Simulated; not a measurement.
A Fermi-surface calculation for NbRh (space group Pmma, No. 51).

```cif
data_structure
_symmetry_space_group_name_H-M 'P 1'
_symmetry_Int_Tables_number 1
_cell_length_a 4.5100
_cell_length_b 2.8130
_cell_length_c 4.8080
_cell_angle_alpha 90.000
_cell_angle_beta 90.000
_cell_angle_gamma 90.000
_cell_volume 61.00
loop_
_atom_site_label
_atom_site_type_symbol
_atom_site_fract_x
_atom_site_fract_y
_atom_site_fract_z
_atom_site_occupancy
Nb1 Nb 0.25000 0.00000 0.18200 1
Nb2 Nb 0.75000 0.00000 0.81800 1
Rh1 Rh 0.25000 0.50000 0.67200 1
Rh2 Rh 0.75000 0.50000 0.32800 1
```

All numbers here come from an electronic-structure code, DFT PBE, scalar-relativistic, plane waves, PAW; levels and slopes on a dense k mesh at the converged density. No spin polarisation. The levels come from a k mesh of 16×26×16 points. The geometry was not relaxed (residual pressure 10 GPa, largest force 0.7 eV/Å). Sheets, masses and frequencies are those of this strained cell.

Six bands cross the Fermi level; this is a three-dimensional metal. The density of states at the Fermi level is 4.7 states/eV per primitive cell. The intraband plasma frequencies along the cartesian axes x, y and z of the cell as given are 5.0, 6.5 and 6.4 eV.

Band 27: one hole pocket centred at R (1.3 % of the zone); mean Fermi speed 7.2 × 10⁵ m/s.
Band 28: one hole pocket centred at R (3.3 % of the zone); mean Fermi speed 6.9 × 10⁵ m/s; weight Rh (59 %) and Nb (41 %).
Band 29: one hole pocket centred at R (10 % of the zone); mean Fermi speed 6.5 × 10⁵ m/s; weight Nb (55 %) and Rh (45 %).
Band 30: two hole pockets on the T–Z line (each 0.60 % of the zone), one open hole tube parallel to Γ–X and specks under 0.04 % of the zone, which the mesh doesn't resolve and which may come from the interpolation; mean Fermi speed 3.6 × 10⁵ m/s; weight Nb (66 %) and Rh (34 %).
Band 31: one electron pocket centred at Y (2.7 % of the zone), an open sheet between a empty part that runs through the repeated zones in all directions and a filled one that does so in two and specks under 0.04 % of the zone, which the mesh doesn't resolve and which may come from the interpolation; weight Nb (63 %) and Rh (37 %).
Band 32: one electron pocket centred at U (9.2 % of the zone) and one electron pocket centred at Z (1.7 % of the zone); weight Nb (59 %) and Rh (41 %).
A pocket cut by a face of the zone is counted once with the part on the opposite face.
Weights are shares of the states' density in the atoms' Voronoi cells.
The shape of the surface of band 30 and band 31 changes its kind within 0.04 eV of this level, so small parts may appear, vanish, join or separate.

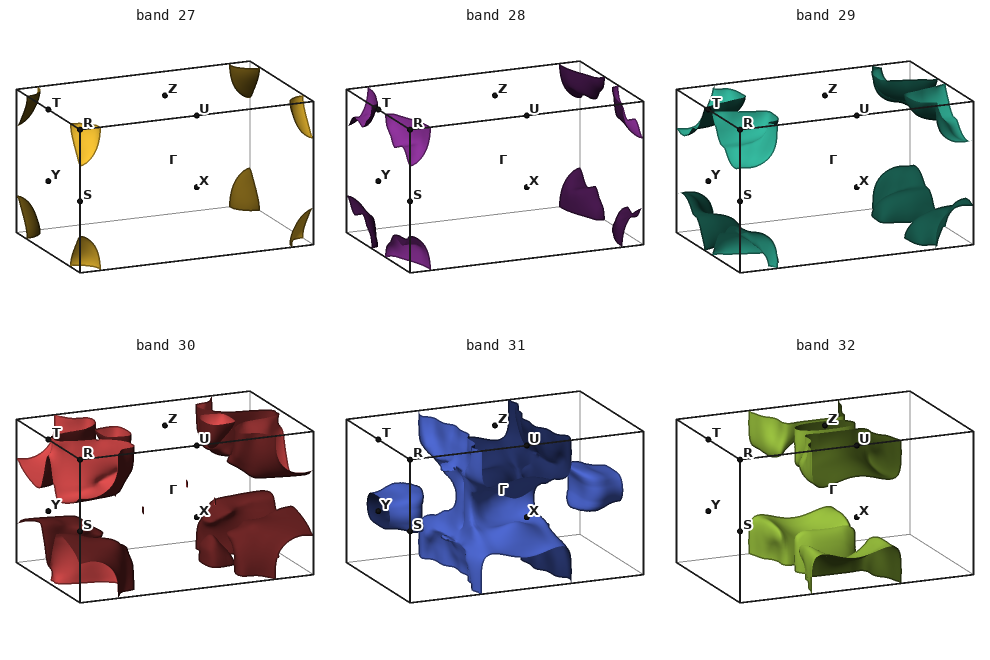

Each panel holds one band. The brighter face of a sheet looks towards empty states.

Spin-orbit coupling is left out; with Nb and Rh it can split, shift or remove sheets. The Fermi level moves by 0.007 eV between the self-consistent and the finer mesh, more than the depth of the shallowest pocket, which is therefore unsettled. Necks and pockets thinner than about two mesh steps aren't resolved, so separate pockets may in truth be joined.

The run behind this (4 atoms in its input) took 2.1 min (wall time) on one thread of Arm Neoverse V1, with a peak memory of 1.2 GiB. Launch command: `dft run input.yaml --threads 1 --pin off --max-ram 3072MiB --backend cpu --events-out ev --progress --plain --runs-dir out`. The host was shared, and the program was a development build.
